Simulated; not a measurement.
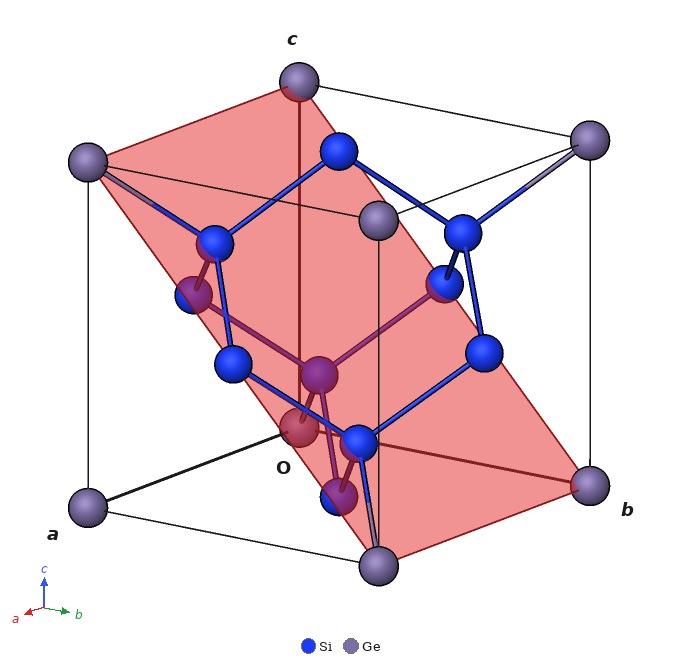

Every member of one family of equally spaced planes, hx + ky + lz = a whole number, that cuts the unit cell is shaded (one member passes through the origin O, touching the cell only at an edge or corner). Crystal: Si7Ge, the end point of a relaxation with DFT PBE, scalar-relativistic, plane waves, PAW. Symmetry computed with spglib at a tolerance of 0.002 Å; standard conventional cell.

a = 5.501 Å, b = 5.501 Å, c = 5.501 Å, α = 90.00°, β = 90.00°, γ = 90.00°.

### Index the planes.

(0 1 1); the opposite sign names the same planes. The member next to the origin meets the axes a never, b at 1, c at 1.

### What is the spacing?

d = 3.890 Å.

### Which atoms of the cell lie in these planes (within 0.03 Å)?

3 of the 7 Si, the Ge atom.

The PBE cell relaxation behind this (8 atoms in its input) took 1.8 min on one thread of Intel Xeon Platinum 8175M (Skylake/Cascade Lake), with a peak memory of 0.59 GiB. The host was shared with other jobs. The program was a development build.
